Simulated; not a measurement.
```
Lu H O
1.0
     6.22563    0.00000    0.00000
    -3.11281    5.39155    0.00000
     0.00000    0.00000    3.46341
Lu H O
2 6 6
Direct
  0.66667 0.33333 0.75000
  0.33333 0.66667 0.25000
  0.86118 0.72291 0.25000
  0.27709 0.13826 0.25000
  0.13826 0.86118 0.75000
  0.86174 0.13882 0.25000
  0.72291 0.86174 0.75000
  0.13882 0.27709 0.75000
  0.91509 0.60105 0.25000
  0.39895 0.31405 0.25000
  0.31405 0.91509 0.75000
  0.68595 0.08491 0.25000
  0.60105 0.68595 0.75000
  0.08491 0.39895 0.75000
```

Space group P6₃/m; a cell that goes back to a database of computed crystals (as listed there, or changed since), not necessarily the ambient phase; not relaxed (largest force 0.5 eV/Å); computed pressure about −2 GPa in this cell.

The calculation used an electronic-structure code, DFT, r2SCAN, plane-wave PAW, default files, scalar-relativistic.

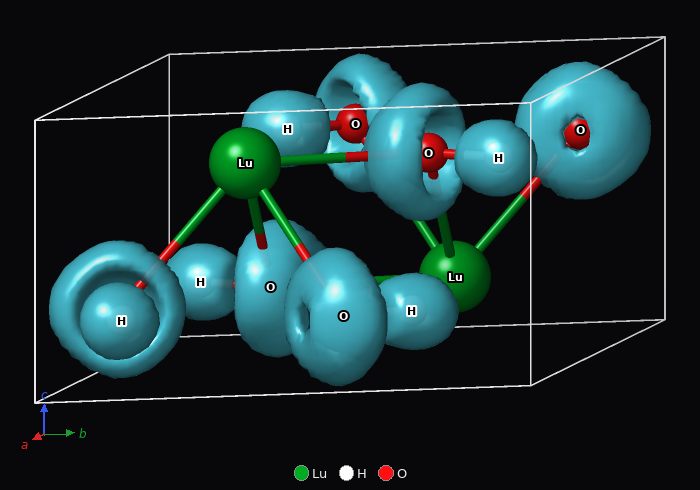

LuH₃O₃. Isosurface of the ELF at 0.8 (cyan), seen slightly off an axis. Core shells and regions of very low density are left out. Sticks mark near contacts.

Core electrons are frozen (PAW), and the valence fields are smoothed inside the atomic spheres.

**Identify the bonds, lone pairs and shells in this picture.**

The ELF exceeds this value in six regions around hydrogen nuclei and six regions wrapped around O (the valence shell of each), counted in one cell of 14 atoms. Any copies at cell faces, edges or corners count once. Along the contacts the grid gives the following. O–H (0.97 Å): the ELF climbs to about 0.95 towards the hydrogen, as it does in any bond to H (a covalent bond by its length). Lu–O (2.36 Å): the ELF is about 0.10 at the midpoint; no shared electron pair shows on this line.

**Does the calculation make it a metal, or give it a gap?**

It is gapped, with a Kohn–Sham gap of 4.2 eV on the k-point mesh (the band edges may lie off the mesh, which would make the gap smaller).

The run behind this (14 atoms in its input) needed 34 s (wall time) on one thread of Arm Neoverse V2. The command was `dft run input.yaml --threads 1 --pin off --max-ram 2560MiB --backend cpu --events-out ev --progress --plain --runs-dir out`. The host was shared with other jobs. The program was a development build.
